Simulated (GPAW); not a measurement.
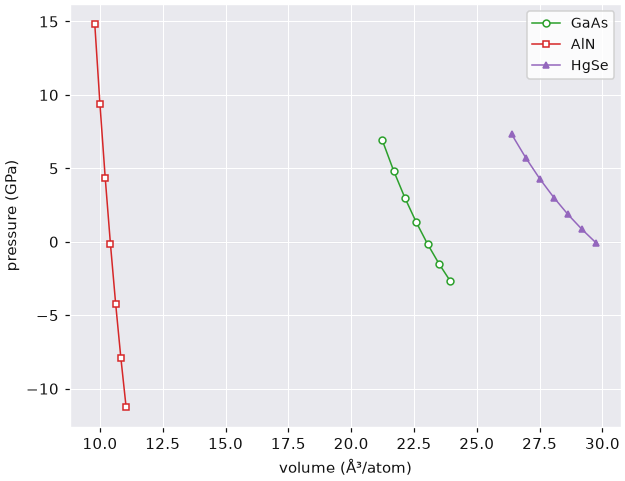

The picture above shows the pressure against volume, with one curve for each compound, for AlN, GaAs and HgSe (all in space group F-43m (No. 216)).

Calculation (GPAW 26.7.0): PAW DFT in plane waves, on a grid or in atomic orbitals, no spin polarisation; energies at scaled volumes of the given cell, shape and fractions fixed, counted from the fit's minimum, third-order Birch-Murnaghan fit. Level: mBEEF.

| setting | value |
| --- | --- |
| occupations | Fermi–Dirac |
| smearing width | 0.05 eV |
| potentials | GPAW PAW data sets (gpaw data 1.2.1) |

Settings that differ: GaAs: wave cutoff 600 eV, k mesh 8×8×8; AlN: wave cutoff 800 eV, k mesh 10×10×10; HgSe: wave cutoff 600 eV, k mesh 6×6×6.

Tabulate the plotted points.

GaAs:
```csv
volume (Å³/atom),pressure (GPa)
21.23,6.93
21.69,4.85
22.14,2.99
22.59,1.33
23.04,-0.16
23.49,-1.49
23.95,-2.68
```

AlN:
```csv
volume (Å³/atom),pressure (GPa)
9.79,14.86
10.00,9.35
10.21,4.36
10.42,-0.15
10.63,-4.24
10.83,-7.94
11.04,-11.28
```

HgSe:
```csv
volume (Å³/atom),pressure (GPa)
26.38,7.33
26.94,5.73
27.51,4.29
28.07,3.01
28.63,1.86
29.19,0.84
29.75,-0.08
```

Note: the fit and the printed pressures may not fully agree, or the minimum may lie near the end of the range; spin-orbit coupling left out, heavy elements (HgSe).

Time and hardware: 3 timed runs behind this (mBEEF equation of state; inputs of 2 atoms) took 5 to 11 min of wall time each, on one thread of various Arm Neoverse and Intel Xeon processors. The hosts were shared with other jobs.
